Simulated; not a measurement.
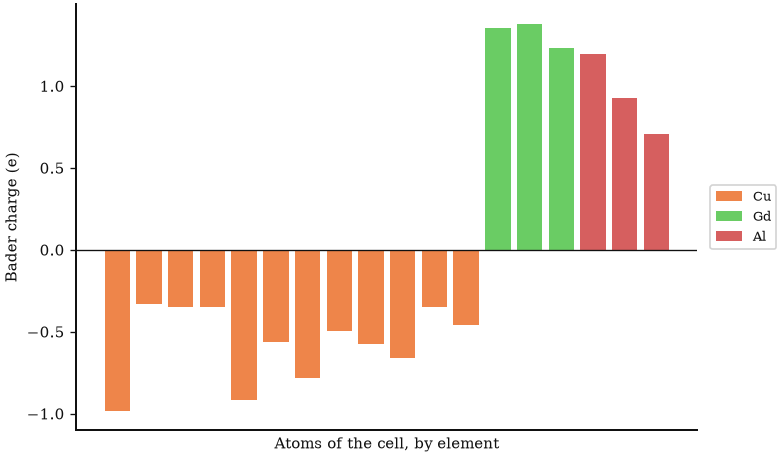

Bader charges of the atoms (positive: electrons lost).

The input:

```
crystal:
  lattice:
    - [6.7034182273, 0.0, 0.0]
    - [0.0, 6.7034182273, 0.0]
    - [0.0, 0.0, 6.7034182273]
  atoms:
    - { symbol: Al, position: [0.0891795822, 0.0794408628, 0.5014159127] }
    - { symbol: Al, position: [0.7062741174, 0.4461326162, -0.0253592023] }
    - { symbol: Al, position: [0.3366057912, 0.0996168276, 0.8371256754] }
    - { symbol: Cu, position: [0.1958651139, 0.7909284826, 0.6817637232] }
    - { symbol: Cu, position: [0.3847228201, 0.8848365392, 0.3767977562] }
    - { symbol: Cu, position: [1.0279411994, 0.6704785195, 0.3643865842] }
    - { symbol: Cu, position: [0.2228257706, 0.4407580473, 0.6186238969] }
    - { symbol: Cu, position: [0.0098761395, 0.2766592107, 0.8597841957] }
    - { symbol: Cu, position: [0.8963193146, 0.2808852099, 0.241132581] }
    - { symbol: Cu, position: [0.213891955, 0.1593352241, 0.1730475124] }
    - { symbol: Cu, position: [0.8837321741, 0.6080968585, 0.6893980861] }
    - { symbol: Cu, position: [0.5554147403, 0.1577222013, 0.1636238884] }
    - { symbol: Cu, position: [0.6596668032, 0.5910495463, 0.3005149311] }
    - { symbol: Cu, position: [0.5346530896, 0.6814601263, 0.6612227234] }
    - { symbol: Cu, position: [0.7557530215, 0.9162714387, 0.4073216418] }
    - { symbol: Gd, position: [0.2970490276, 0.5942009932, 0.0508866418], spin: 7.63 }
    - { symbol: Gd, position: [0.8573173117, 0.9030093591, -0.0078668869], spin: 7.63 }
    - { symbol: Gd, position: [0.6461498444, 0.2676436866, 0.5728883182], spin: 7.63 }
basis:
  ecutwfc: 420
kpoints:
  mp_grid: { grid: [2, 2, 2] }
hamiltonian:
  xc: pbe
scf:
  occupations: { method: gaussian, width: 0.05 }
  lower_state_search: "off"
  n_extra_bands: 126
output:
  forces: true
  stress: true
  eigenvalues: true
  populations: true
  hubbard: { sites: [{ species: Gd, l: f }] }
  dos: { projected: true, de: 0.05 }
  bader: true
  write_density: true
  write_potential: true
  elf: true
  volumetric_format: npy
magnetization:
  spin_polarized: true
checkpoint:
  read: start.run
  write: ck
  compress: false
  write_wavefunctions: false
  write_every: 100000
```

Command:
```bash
dft run input.yaml --threads 8 --pin off --max-ram 14336MiB --backend cpu --events-out ev --progress --plain --runs-dir out
```

### Which way does charge flow, and how much?

The Bader charges are Gd from +1.23 to +1.38 e, Al from +0.71 to +1.20 e and Cu from −0.98 to −0.33 e. Summed over the cell, Gd gives up most (4.0 e) and Cu takes most (6.8 e).

### Are all Cu atoms alike?

The charges of the Cu atoms differ by up to 0.65 e, so they sit on unlike sites.

The run may have settled in a state above the lowest, so this need not be the ground state. The atoms aren't at rest in this cell (largest force 0.9 eV/Å), so the relaxed material can differ. Spin-orbit coupling is left out, which matters for Gd.

Timing: the PBE single point behind this (18 atoms in its input) needed 55 s of wall time on 8 threads of Arm Neoverse V1, with a peak memory of 2.8 GiB. The host was shared, so the time is rough. The program was a development build.
